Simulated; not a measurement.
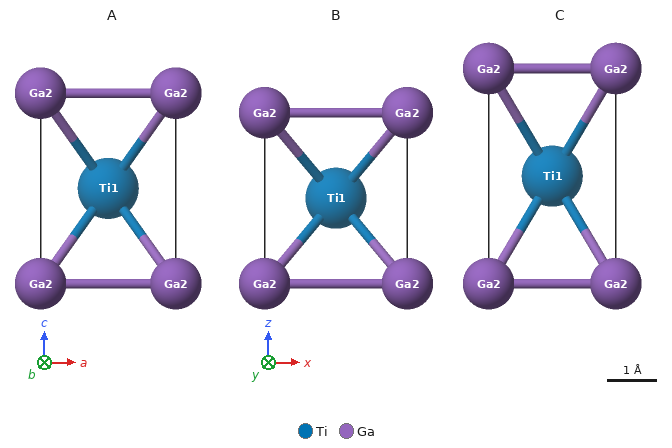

Energy scan for solid TiGa (P4/mmm), in which the ratio of the cell's length along z to its lengths across, counted as 1 for the reference, is changed at fixed volume (a c/a path), with the atoms kept at their fractional coordinates. x, y and z are the Cartesian axes of the input. A ball-and-stick model of the cell of the calculation, seen along the b axis.

These are results of DFT PBE, scalar-relativistic, plane waves, PAW, not measurements. Settings: plane-wave cutoff 420 eV; k-point mesh 24 × 24 × 16; occupations gaussian; smearing width 0.15 eV; no spin polarisation. Energies (free energies at the smearing named) are counted from the relaxed crystal.

Q: Order these geometries by energy, lowest first.

A: Lowest first: A (the relative ratio 1.00, 0.0 meV/atom), B (the relative ratio 0.85, 62.6 meV/atom), C (the relative ratio 1.20, 106.4 meV/atom). Over the whole scan: the lowest computed point lies at the relative ratio 1.00 (0.0 meV/atom). The end points stand at 62.6 meV/atom (0.85) and 106.4 meV/atom (1.20). The distortion keeps the space group P4/mmm. At the relative ratio 1.20 the cell of the drawing goes a 2.817 → 2.651 Å, b 2.817 → 2.651 Å, c 3.969 → 4.482 Å.

Cost: 5 of the runs behind this (PBE single point; inputs of 2 atoms) took 15 to 16 s of wall time each (median 15 s), on one thread (processor not recorded). The program was a development build.
